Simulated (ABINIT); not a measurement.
**Run report: HfB, geometry relaxation (part 1 of 2)**

HfB (Fm-3m, 2 atoms in the cell), computed with Kohn-Sham DFT of a periodic cell, PBEsol, JTH PAW PBE v2.0, no spin polarisation (ABINIT 10.8.3).

The structure derives from an entry of the Crystallography Open Database.

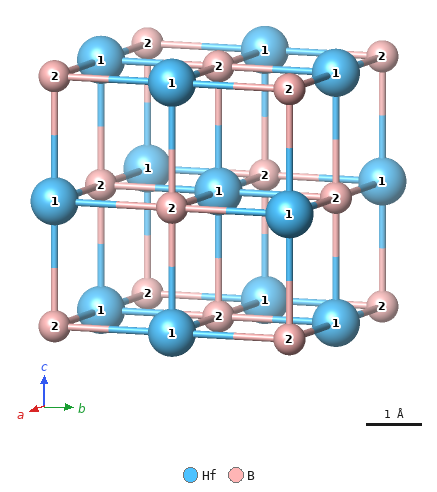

Figure 1. The structure as given in the input (ball-and-stick view of the cell 4 times as large as that of the calculation, set on its symmetry axes, seen slightly off an axis; atoms are numbered from 1 in the order of the input). An atom can appear more than once, as a periodic image.

Results in brief:

| quantity | value |
| --- | --- |
| outcome | converged |
| space group (tolerance 0.01 Å) | Fm-3m (225) |
| electrons treated | 15 |
| free energy | −1441.4316 eV |
| Fermi energy | −0.763 eV |
| gap on the k-point mesh | none (metallic) |
| pressure | 10.01 GPa |
| final volume | 26.21 Å³ |
| largest force (length of the vector) at the end | under 0.001 eV/Å |
| final cell | a = 3.334 Å, b = 3.334 Å, c = 3.334 Å, α = 60.00°, β = 60.00°, γ = 60.00° |
| hardware | 1 thread of AMD EPYC (Zen 3), 128 GiB of memory available, shared host |
| wall time | 97 s |
| peak memory | 0.13 GiB |

Spin–orbit coupling is left out, which matters for Hf. The cell is under a pressure of 10.0 GPa at this level, so it is not at its volume of zero pressure.

Input:
```
# Pseudopotentials
pp_dirpath "./"
pseudos "Hf.GGA_PBE-JTH.xml, B.GGA_PBE-JTH.xml"

# Structure
acell 3*1.0
rprim
     0.0000000000     4.3652673479     4.3652673479
     4.3652673479     0.0000000000     4.3652673479
     4.3652673479     4.3652673479     0.0000000000
ntypat 2
znucl 72 5
natom 2
typat 1 2
xred
     0.5000000000     0.5000000000     0.5000000000
     0.0000000000     0.0000000000     0.0000000000
chkprim 0
chksymtnons 0
tolsym 1.0e-6

# Plane-wave basis
ecut 19.0
pawecutdg 38.0
pawxcdev 0
pawovlp -1

# k points
kptopt 1
ngkpt 10 10 10
nshiftk 1
shiftk 0.0 0.0 0.0

# Exchange and correlation
ixc -116133

# Bands and occupations
nband 12
occopt 3
tsmear 0.05 eV

# SCF cycle
nstep 100
tolvrs 1.0e-9

# Output
iomode 3
prtwf 0
prtden 0
prteig 0
prtebands 0
enunit 1

# Relaxation
ionmov 2
ntime 60
tolmxf 0.0002
optcell 2
dilatmx 1.08
ecutsm 0.5
strtarget 3*-3.398931e-04 3*0.0
```

Command:
```bash
abinit run.abi > log 2>&1
```

Output:
```
.Version 10.8.3 of ABINIT
 Symmetries : space group Fm -3 m (#225); Bravais cF (face-center cubic)
================================================================================
 Values of the parameters that define the memory need of the present run
     intxc =       0    ionmov =       2      iscf =      17    lmnmax =      18
     lnmax =       6     mgfft =      30  mpssoang =       3    mqgrid =    3001
     natom =       2  nloc_mem =       2    nspden =       1   nspinor =       1
    nsppol =       1      nsym =      48    n1xccc =       1    ntypat =       2
    occopt =       3   xclevel =       2
       mpw =         854          nfft =       27000          nkpt =          47
 PAW method is used; the additional fine FFT grid is defined by:
   mgfftf=        40    nfftf =     64000
================================================================================
================================================================================

--------------------------------------------------------------------------------
------------- Echo of variables that govern the present computation ------------
--------------------------------------------------------------------------------
 -outvars: echo values of preprocessed input variables --------
            acell      1.0000000000E+00  1.0000000000E+00  1.0000000000E+00 Bohr
              amu      1.78490000E+02  1.08110000E+01
          chkprim           0
      chksymtnons           0
          dilatmx      1.08000000E+00
             ecut      1.90000000E+01 Hartree
           ecutsm      5.00000000E-01 Hartree
           enunit           1
           ionmov           2
              ixc     -116133
         kptrlatt       10    0    0      0   10    0      0    0   10
          kptrlen      6.17342029E+01
            natom           2
            nband          12
            ngfft          30      30      30
          ngfftdg          40      40      40
             nkpt          47
            nstep         100
             nsym          48
            ntime          60
           ntypat           2
           occopt           3
          optcell           2
        pawecutdg      3.80000000E+01 Hartree
          pawovlp     -1.0000000000E+00
         pawxcdev           0
           prtden           0
        prtebands           0
           prteig           0
            prtwf           0
            rprim      0.0000000000E+00  4.3652673479E+00  4.3652673479E+00
                       4.3652673479E+00  0.0000000000E+00  4.3652673479E+00
                       4.3652673479E+00  4.3652673479E+00  0.0000000000E+00
          spgroup         225
        strtarget     -3.39893100E-04 -3.39893100E-04 -3.39893100E-04
                       0.00000000E+00  0.00000000E+00  0.00000000E+00
           tolmxf      2.00000000E-04
           tolsym      1.00000000E-06
           tolvrs      1.00000000E-09
           tsmear      1.83746611E-03 Hartree
            typat      1  2
           useylm           1
           xangst      2.3099999984E+00  2.3099999984E+00  2.3099999984E+00
                       0.0000000000E+00  0.0000000000E+00  0.0000000000E+00
            xcart      4.3652673479E+00  4.3652673479E+00  4.3652673479E+00
                       0.0000000000E+00  0.0000000000E+00  0.0000000000E+00
             xred      5.0000000000E-01  5.0000000000E-01  5.0000000000E-01
                       0.0000000000E+00  0.0000000000E+00  0.0000000000E+00
            znucl       72.00000    5.00000

================================================================================

 chkinp: Checking input parameters for consistency.

================================================================================
== DATASET  1 ==================================================================

--- !DatasetInfo
iteration_state: {dtset: 1, }
dimensions: {natom: 2, nkpt: 47, mband: 12, nsppol: 1, nspinor: 1, nspden: 1, mpw: 854, }
cutoff_energies: {ecut:  19.0, pawecutdg:  38.0, }
electrons: {nelect:   1.50000000E+01, charge:   0.00000000E+00, occopt:   3.00000000E+00, tsmear:   1.83746611E-03, }
meta: {optdriver: 0, ionmov: 2, optcell: 2, iscf: 17, paral_kgb: 0, }
...

 Real(R)+Recip(G) space primitive vectors, cartesian coordinates (Bohr,Bohr^-1):
 R(1)=  0.0000000  4.3652673  4.3652673  G(1)= -0.1145405  0.1145405  0.1145405
 R(2)=  4.3652673  0.0000000  4.3652673  G(2)=  0.1145405 -0.1145405  0.1145405
 R(3)=  4.3652673  4.3652673  0.0000000  G(3)=  0.1145405  0.1145405 -0.1145405
 Unit cell volume ucvol=  1.6636522E+02 bohr^3
 Angles (23,13,12)=  6.00000000E+01  6.00000000E+01  6.00000000E+01 degrees

 Coarse grid specifications (used for wave-functions):

 getcut: wavevector=  0.0000  0.0000  0.0000  ngfft=  30  30  30
         ecut(hartree)=     22.162   => boxcut(ratio)=   2.29568

 getcut : COMMENT -
  Note that boxcut > 2.2 ; recall that boxcut=Gcut(box)/Gcut(sphere) = 2
  is sufficient for exact treatment of convolution.
  Such a large boxcut is a waste : you could raise ecut
  e.g. ecut=   29.198773 Hartrees makes boxcut=2

 Fine grid specifications (used for densities):

 getcut: wavevector=  0.0000  0.0000  0.0000  ngfft=  40  40  40
         ecut(hartree)=     44.323   => boxcut(ratio)=   2.16199

--- Pseudopotential description ------------------------------------------------
- pspini: atom type   1  psp file is ./Hf.GGA_PBE-JTH.xml
 Pseudopotential format is: paw10
 basis_size (lnmax)=  6 (lmn_size= 18), orbitals=   0   0   1   1   2   2
 Spheres core radius: rc_sph= 2.41119446
 Shapefunction is SIN type: shapef(r)=[sin(pi*r/rshp)/(pi*r/rshp)]**2
 Radius for shape functions =  2.41119446
 Compensation charge density is not taken into account in XC energy/potential

- pspini: atom type   2  psp file is ./B.GGA_PBE-JTH.xml
 Pseudopotential format is: paw10
 basis_size (lnmax)=  4 (lmn_size=  8), orbitals=   0   0   1   1
 Spheres core radius: rc_sph= 1.70616958
 Shapefunction is SIN type: shapef(r)=[sin(pi*r/rshp)/(pi*r/rshp)]**2
 Radius for shape functions =  1.40269776
 Compensation charge density is not taken into account in XC energy/potential

   1.45535762E+03                                ecore*ucvol(ha*bohr**3)
--------------------------------------------------------------------------------

================================================================================

=== [ionmov= 2] Broyden-Fletcher-Goldfarb-Shanno method (forces)
================================================================================

--- Iteration: ( 1/60) Internal Cycle: (1/1)
--------------------------------------------------------------------------------

---SELF-CONSISTENT-FIELD CONVERGENCE--------------------------------------------

--- !BeginCycle
iteration_state: {dtset: 1, itime: 1, icycle: 1, }
solver: {iscf: 17, nstep: 100, nline: 4, wfoptalg: 10, }
tolerances: {tolvrs: 1.00E-09, }
...

     iter   Etot(hartree)      deltaE(h)  residm     nres2
 ETOT  1  -52.426680971863    -5.243E+01 3.259E+00 6.870E+00
 ETOT  2  -52.965447184278    -5.388E-01 7.569E-02 1.816E-01
 ETOT  3  -52.965514798851    -6.761E-05 5.242E-02 1.976E-02
 ETOT  4  -52.965543628637    -2.883E-05 6.015E-03 8.143E-04
 ETOT  5  -52.965540595880     3.033E-06 2.197E-03 6.987E-06
 ETOT  6  -52.965540732158    -1.363E-07 1.198E-03 1.447E-06
 ETOT  7  -52.965540729752     2.406E-09 1.298E-03 5.538E-08
 ETOT  8  -52.965540729737     1.550E-11 4.409E-04 2.588E-09
 ETOT  9  -52.965540729725     1.207E-11 5.606E-04 4.301E-11

 At SCF step    9       nres2   =  4.30E-11 < tolvrs=  1.00E-09 =>converged.

 Cartesian components of stress tensor (hartree/bohr^3)
  sigma(1 1)= -8.46488225E-04  sigma(3 2)=  0.00000000E+00
  sigma(2 2)= -8.46488225E-04  sigma(3 1)=  0.00000000E+00
  sigma(3 3)= -8.46488225E-04  sigma(2 1)=  0.00000000E+00

--- !ResultsGS
iteration_state: {dtset: 1, itime: 1, icycle: 1, }
comment   : Summary of ground state results
lattice_vectors:
- [  0.0000000,   4.3652673,   4.3652673, ]
- [  4.3652673,   0.0000000,   4.3652673, ]
- [  4.3652673,   4.3652673,   0.0000000, ]
lattice_lengths: [   6.17342,    6.17342,    6.17342, ]
lattice_angles: [ 60.000,  60.000,  60.000, ] # degrees, (23, 13, 12)
lattice_volume:   1.6636522E+02
convergence: {deltae:  1.207E-11, res2:  4.301E-11, residm:  5.606E-04, diffor: null, }
etotal    :  -5.29655407E+01
entropy   :   0.00000000E+00
fermie    :  -2.62244608E-02
cartesian_stress_tensor: # hartree/bohr^3
- [ -8.46488225E-04,   0.00000000E+00,   0.00000000E+00, ]
- [  0.00000000E+00,  -8.46488225E-04,   0.00000000E+00, ]
- [  0.00000000E+00,   0.00000000E+00,  -8.46488225E-04, ]
pressure_GPa:   2.4905E+01
xred      :
- [  5.0000E-01,   5.0000E-01,   5.0000E-01, Hf]
- [  0.0000E+00,   0.0000E+00,   0.0000E+00,  B]
cartesian_forces: # hartree/bohr
- [ -0.00000000E+00,  -0.00000000E+00,  -0.00000000E+00, ]
- [ -0.00000000E+00,  -0.00000000E+00,  -0.00000000E+00, ]
force_length_stats: {min:   0.00000000E+00, max:   0.00000000E+00, mean:   0.00000000E+00, }
...

 Integrated electronic density in atomic spheres:
 ------------------------------------------------
 Atom  Sphere_radius  Integrated_density
    1        2.41119          9.78937443
    2        1.70617          1.82606680

---OUTPUT-----------------------------------------------------------------------

 Cartesian coordinates (xcart) [bohr]
  4.36526734790000E+00  4.36526734790000E+00  4.36526734790000E+00
  0.00000000000000E+00  0.00000000000000E+00  0.00000000000000E+00
 Reduced coordinates (xred)
  5.00000000000000E-01  5.00000000000000E-01  5.00000000000000E-01
  0.00000000000000E+00  0.00000000000000E+00  0.00000000000000E+00
 Cartesian forces (fcart) [Ha/bohr]; max,rms= 0.00000E+00 0.00000E+00 (free atoms)
 -0.00000000000000E+00 -0.00000000000000E+00 -0.00000000000000E+00
 -0.00000000000000E+00 -0.00000000000000E+00 -0.00000000000000E+00
 Gradient of E wrt nuclear positions in reduced coordinates (gred)
  0.00000000000000E+00  0.00000000000000E+00  0.00000000000000E+00
  0.00000000000000E+00  0.00000000000000E+00  0.00000000000000E+00
 Scale of Primitive Cell (acell) [bohr]
  1.00000000000000E+00  1.00000000000000E+00  1.00000000000000E+00
 Real space primitive translations (rprimd) [bohr]
  0.00000000000000E+00  4.36526734790000E+00  4.36526734790000E+00
  4.36526734790000E+00  0.00000000000000E+00  4.36526734790000E+00
  4.36526734790000E+00  4.36526734790000E+00  0.00000000000000E+00
 Unitary Cell Volume (ucvol) [Bohr^3]=  1.66365219160118E+02
 Angles (23,13,12)= [degrees]
  6.00000000000000E+01  6.00000000000000E+01  6.00000000000000E+01
 Lengths [Bohr]
  6.17342028678461E+00  6.17342028678461E+00  6.17342028678461E+00
 Stress tensor in cartesian coordinates (strten) [Ha/bohr^3]
 -8.46488225003876E-04  0.00000000000000E+00  0.00000000000000E+00
  0.00000000000000E+00 -8.46488225003890E-04  0.00000000000000E+00
  0.00000000000000E+00  0.00000000000000E+00 -8.46488225003890E-04
 Total energy (etotal) [Ha]= -5.29655407297247E+01

--- Iteration: ( 2/60) Internal Cycle: (1/1)
--------------------------------------------------------------------------------

---SELF-CONSISTENT-FIELD CONVERGENCE--------------------------------------------

--- !BeginCycle
iteration_state: {dtset: 1, itime: 2, icycle: 1, }
solver: {iscf: 17, nstep: 100, nline: 4, wfoptalg: 10, }
tolerances: {tolvrs: 1.00E-09, }
...

     iter   Etot(hartree)      deltaE(h)  residm     nres2
 ETOT  1  -52.972915383548    -5.297E+01 1.006E-02 2.132E+00
 ETOT  2  -52.970620419029     2.295E-03 3.893E-04 6.770E-02
 ETOT  3  -52.970536111798     8.431E-05 1.238E-04 9.667E-03
 ETOT  4  -52.970519609452     1.650E-05 1.294E-04 1.063E-04
 ETOT  5  -52.970519920948    -3.115E-07 5.850E-05 1.036E-05
 ETOT  6  -52.970519913495     7.453E-09 6.055E-05 2.253E-07
 ETOT  7  -52.970519914208    -7.133E-10 2.950E-05 2.999E-08
 ETOT  8  -52.970519914170     3.781E-11 3.261E-05 6.658E-10

 At SCF step    8       nres2   =  6.66E-10 < tolvrs=  1.00E-09 =>converged.

 Cartesian components of stress tensor (hartree/bohr^3)
  sigma(1 1)= -4.61079227E-04  sigma(3 2)=  0.00000000E+00
  sigma(2 2)= -4.61079227E-04  sigma(3 1)=  0.00000000E+00
  sigma(3 3)= -4.61079227E-04  sigma(2 1)=  0.00000000E+00

--- !ResultsGS
iteration_state: {dtset: 1, itime: 2, icycle: 1, }
comment   : Summary of ground state results
lattice_vectors:
- [  0.0000000,   4.4316100,   4.4316100, ]
- [  4.4316100,   0.0000000,   4.4316100, ]
- [  4.4316100,   4.4316100,   0.0000000, ]
lattice_lengths: [   6.26724,    6.26724,    6.26724, ]
lattice_angles: [ 60.000,  60.000,  60.000, ] # degrees, (23, 13, 12)
lattice_volume:   1.7406626E+02
convergence: {deltae:  3.781E-11, res2:  6.658E-10, residm:  3.261E-05, diffor: null, }
etotal    :  -5.29705199E+01
entropy   :   0.00000000E+00
fermie    :  -2.75424990E-02
cartesian_stress_tensor: # hartree/bohr^3
- [ -4.61079227E-04,   0.00000000E+00,   0.00000000E+00, ]
- [  0.00000000E+00,  -4.61079227E-04,   0.00000000E+00, ]
- [  0.00000000E+00,   0.00000000E+00,  -4.61079227E-04, ]
pressure_GPa:   1.3565E+01
xred      :
- [  5.0000E-01,   5.0000E-01,   5.0000E-01, Hf]
- [  0.0000E+00,   0.0000E+00,   0.0000E+00,  B]
cartesian_forces: # hartree/bohr
- [ -0.00000000E+00,  -0.00000000E+00,  -0.00000000E+00, ]
- [ -0.00000000E+00,  -0.00000000E+00,  -0.00000000E+00, ]
force_length_stats: {min:   0.00000000E+00, max:   0.00000000E+00, mean:   0.00000000E+00, }
...

 Integrated electronic density in atomic spheres:
 ------------------------------------------------
 Atom  Sphere_radius  Integrated_density
    1        2.41119          9.69346516
    2        1.70617          1.79359160

---OUTPUT-----------------------------------------------------------------------
```
